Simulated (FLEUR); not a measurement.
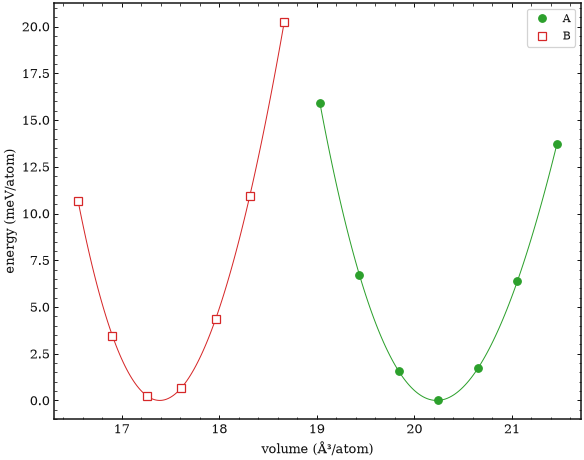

The figure compares two calculations of the energy against volume, each curve from its own zero. The first is for MgS, space group Fm-3m (No. 225).

The cell holds 2 atoms.

Calculation (FLEUR MaX-R8.1 (later development tree)): all-electron LAPW DFT, no spin polarisation; energies at scaled volumes of the given cell, shape and fractions fixed, counted from the fit's minimum, third-order Birch-Murnaghan fit. Level: PBEsol.

- k mesh: 9×9×9
- occupations: Fermi–Dirac
- smearing width: 0.05 eV
- potentials: all electron
- program settings: basis FLAPW, kmax 4.43 1/bohr

In the second, S is replaced by Se on all its sites, which gives MgSe in the same structure. The second calculation uses k mesh 8×8×8.

### Which of A and B is the second calculation, and what did the change do?

A. The equilibrium volume rises from 17.39 to 20.23 Å³/atom (+16 %) and the bulk modulus falls from 78.1 to 64.8 GPa (−17 %).

V0 and the bulk modulus come from third-order Birch–Murnaghan fits.
